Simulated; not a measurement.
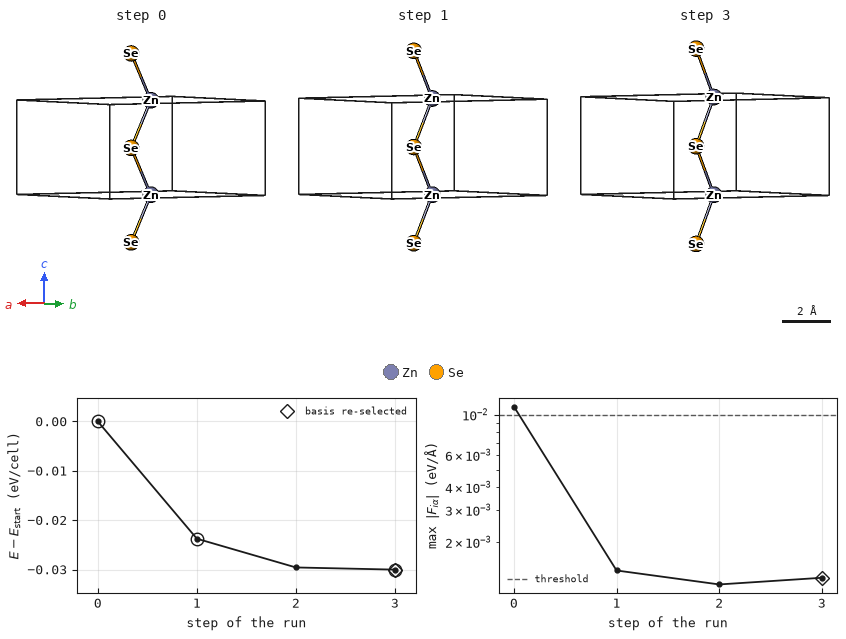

Frames of a relaxation of a wire of composition ZnSe, marked on the history of the run. Style: ball-and-stick. Shown: the cell of the calculation, with the vacuum cut short, from a free direction.

Case: zigzag chain of atoms.

Method: DFT PBE, scalar-relativistic, plane waves, PAW.

Input
```yaml
crystal:
  lattice:
    - [10.0, 0.0, 0.0]
    - [0.0, 9.3, 0.0]
    - [0.0, 0.0, 4.0207746269]
  atoms:
    - { symbol: Zn, position: [0.4497403172, 0.5, 0.0], spin: 0.5 }
    - { symbol: Se, position: [0.5502596828, 0.5, 0.5], spin: 0.5 }
basis:
  ecutwfc: 420
kpoints:
  mp_grid: { grid: [1, 1, 16] }
hamiltonian:
  xc: pbe
scf:
  occupations: { method: gaussian, width: 0.05 }
output:
  forces: true
  stress: true
  eigenvalues: true
  populations: true
  write_density: true
  write_potential: true
  elf: true
  volumetric_format: npy
magnetization:
  spin_polarized: true
relax:
  adjacent_minimum: "off"
  f_tol: 0.01
  max_steps: 45
  cell: { fix: [a, b, alpha, beta, gamma], stress_tol: 0.03 }
```

Launched with:
```bash
dft run input.yaml --threads 2 --pin off --max-ram 5120MiB --backend cpu --events-out ev --progress --plain --runs-dir out
```

Question: What happens along the run?

Answer: Over 2 accepted moves (3 points after the start) the energy falls by 30.0 meV per cell of the calculation. Largest force component: 0.011 eV/Å at the start, 0.0013 eV/Å at the end. The SCF was repeated once at an unchanged geometry on a basis and grid sized afresh for the cell, which shifted the energy by 0.4 meV per cell of the calculation at most. The largest moves relative to the structure's centre, 0.045 Å, are those of Zn1 and Se2. Largest moves by element: Zn 0.045 Å, Se 0.045 Å. Along the periodic axis the drawn cell goes c 4.021 → 4.158 Å (+3.4 %). Some distances before and after: Zn1–Se2 2.248 → 2.272 Å. Bond angles that change, for instance: Se2–Zn1–Se2 126.9° → 132.5°, Zn1–Se2–Zn1 126.9° → 132.5°. The program noted that the starting moments weren't kept. Energy changes below include the shifts from bases selected anew. From step 0 to 1: Zn and Se atoms move most (0.03 Å), energy −23.8 meV per cell of the calculation. From step 1 to 3: Zn and Se atoms move most (0.02 Å), energy −6.3 meV per cell of the calculation.

```csv
step,"E − E(0), meV/atom","largest force component, eV/Å",note
0,0.00,0.0111,
1,-11.88,0.0014,
2,-14.79,0.0012,
3,-15.01,0.0013,"same geometry, new basis"
```

Time and hardware: the PBE cell relaxation behind this (2 atoms in its input) needed 47 s of wall time on 2 threads of Arm Neoverse V1, with a peak memory of 0.61 GiB. The host was shared, and the program was a development build.
